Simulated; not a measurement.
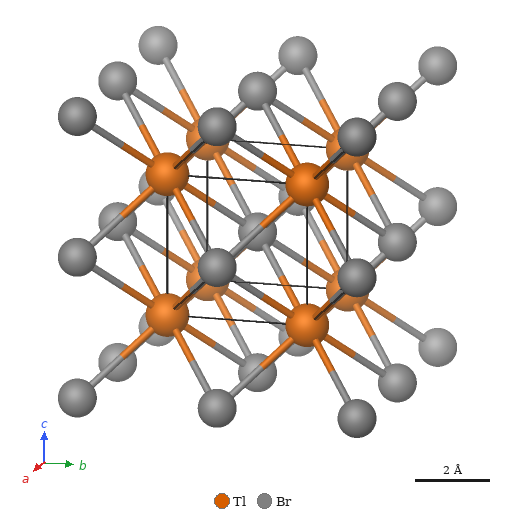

View slightly off an axis, drawn as a ball-and-stick model. The conventional unit cell is drawn as a box. Outside the box, the atoms bonded to those within are drawn. Cell: a = 3.978 Å, b = 3.978 Å, c = 3.978 Å, α = 90.00°, β = 90.00°, γ = 90.00°.

- The material is TlBr.
- It is primitive cubic, space group Pm-3m (No. 221).
- Type of structure: caesium chloride (CsCl, B2) type.
- There are 2 atoms in the cell: 1 Tl, 1 Br.
- The sticks give these coordination numbers: Tl 8 and Br 8.

The picture shows a structure as deposited in the Crystallography Open Database, scaled to 99.8 % of the listed volume; the geometry isn't optimised. A calculation with the program used it as input.

Cost: the run behind this (2 atoms in its input) took 11 s of wall time on one thread (processor not recorded). The program was a development build.
